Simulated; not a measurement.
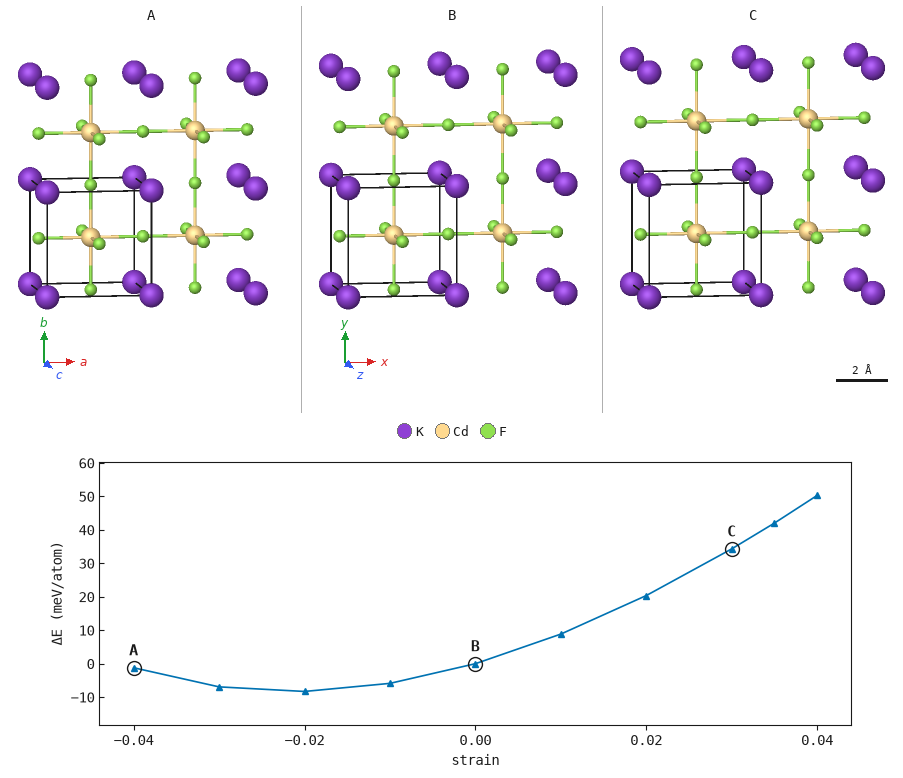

Crystalline KCdF3 (Pm-3m): the cell is strained equally along x and y, with the atoms kept at their fractional coordinates. x, y and z are the Cartesian axes of the input. The lettered frames are marked on the plot. A ball-and-stick model of the cell of the calculation, repeated 2 × 2 × 1 with one cell outlined, seen along the c axis, with a slight tilt.

Method: DFT LDA, scalar-relativistic, plane waves, PAW. Settings: plane-wave cutoff 420 eV; k-point mesh 6 × 6 × 6; occupations gaussian; smearing width 0.05 eV; no spin polarisation. Energies (free energies at the smearing named) are counted from the cell as listed in its source, which wasn't relaxed.

Read off the main features of the energy profile.

The lowest computed point lies at the strain −0.02 (−8.3 meV/atom). The end points stand at −1.2 meV/atom (−0.04) and 50.3 meV/atom (0.04). The unrelaxed reference is under a pressure of −3.5 GPa, which tilts the curve. The distortion takes the space group from Pm-3m to P4/mmm. At the strain −0.04 the cell of the drawing goes a 4.382 → 4.207 Å, b 4.382 → 4.207 Å.

The computed points:

| strain | ΔE (meV/atom) |
| --- | --- |
| −0.040 | −1.2 |
| −0.030 | −6.9 |
| −0.020 | −8.3 |
| −0.010 | −5.9 |
| 0.000 | 0.0 |
| 0.010 | 8.9 |
| 0.020 | 20.4 |
| 0.030 | 34.3 |
| 0.035 | 42.0 |
| 0.040 | 50.3 |

Cost: 10 of the runs behind this (LDA single point; inputs of 5 atoms) took 1.6 to 4 s of wall time each (median 3.3 s), on one thread (processor not recorded). The program was a development build.
